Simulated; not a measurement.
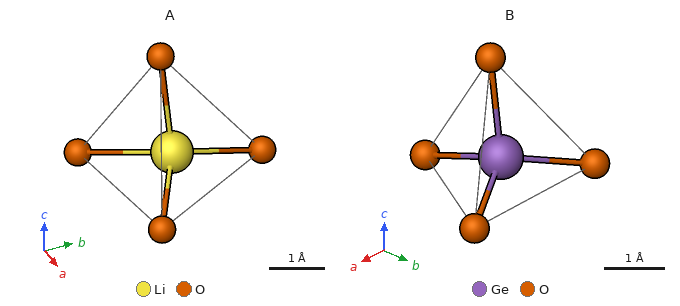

Coordination polyhedra in Li₂GeO₃ (Cmc2_1). Continuous shape measures are computed against ideal polyhedra (0 is ideal; above about 3 the distortion is strong). Source: the geometry relaxed with the program, DFT PBE, scalar-relativistic, plane waves, PAW.

Which coordination does each panel show?

A. LiO4: a slightly distorted tetrahedron (coordination number 4, S = 0.26; next best see-saw, S = 8.6); mean bond 2.01 Å.
B. GeO4: a slightly distorted tetrahedron (coordination number 4, S = 0.12; next best see-saw, S = 8.3); mean bond 1.79 Å.

The PBE cell relaxation behind this took 34 s (wall time) on 2 threads of Intel Xeon 6975P-C (Granite Rapids). Shared host; development build.
